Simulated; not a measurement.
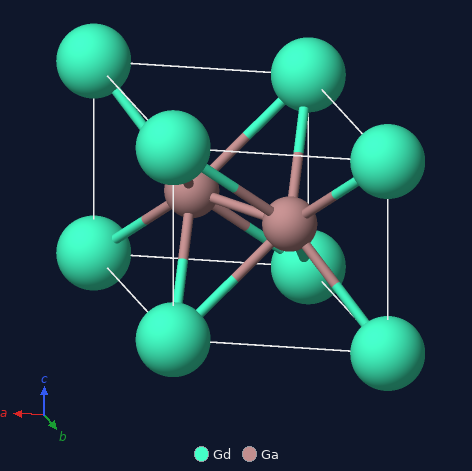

Ball-and-stick drawing of the structure, looking from a general direction. The edges of the conventional unit cell are marked.

Unit-cell dimensions: a = 4.223 Å, b = 4.223 Å, c = 4.137 Å, α = 90.00°, β = 90.00°, γ = 120.00°.

Question: Count the atoms and give the formula.

Answer: GdGa2. The cell holds 1 Gd, 2 Ga, counting shared atoms by their share.

Question: Name the space group.

Answer: P6/mmm (No. 191), with Gd on 1a and Ga on 2d.

Question: Identify the structure type.

Answer: AlB₂ type.

Question: What is the topology of the bonding, in broad terms?

Answer: The bonds build a three-dimensional framework.

The initial geometry was a structure as deposited in the Crystallography Open Database. Earlier steps of the study, as a rule a relaxation of our own, may have changed the cell and positions, so they can lie some per cent off the listed ones. It was the input of a calculation with the program.

The run behind this (3 atoms in its input) needed 8 s of wall time on 2 threads of Arm Neoverse V1, with a peak memory of 0.45 GiB. The host was shared, so the time is rough. The program was a development build.
